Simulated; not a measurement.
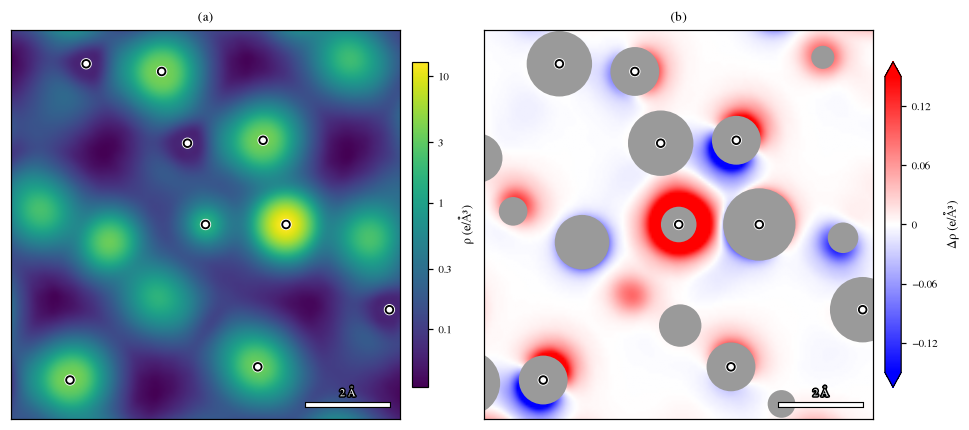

A point defect in Al2InN3, in a 48-site supercell (relaxed): (a) valence pseudo-density and (b) its difference from the perfect crystal, on a plane through the defect site (centre) and two of its neighbours; periodic copies of the defect may show near the edges. Circles mark nuclei; grey discs cover the cores in (b).

Host space group Cmc2_1; k mesh 2×2×2, Gaussian smearing of 0.05 eV; spin-polarised. The host cell comes from a database of computed structures, not from a measurement. Periodic copies of the defect are only 7.7 Å apart, so its states may overlap. The defect started at one place with small seeded moments; other sites and spin states weren't tried.

The calculation used DFT PBE, scalar-relativistic, plane waves, PAW.

### Which defect is it: interstitial H, an indium vacancy or a nitrogen vacancy?

Interstitial H: the cell holds an extra atom off the host sites. Counted by group (filled d shells left out), the cell holds 1 valence electron more than the perfect one, and a moment of 1.0 μB.

Time and hardware: 3 timed runs behind this (inputs of 48 to 49 atoms) needed 17 s to 6.2 min of wall time each, on 4 threads of Arm Neoverse N1. Launch command: `dft run input.yaml --threads 4 --pin off --max-ram 10240MiB --backend cpu --events-out ev --progress --plain --runs-dir out`. The machines were shared, and the program was a development build.
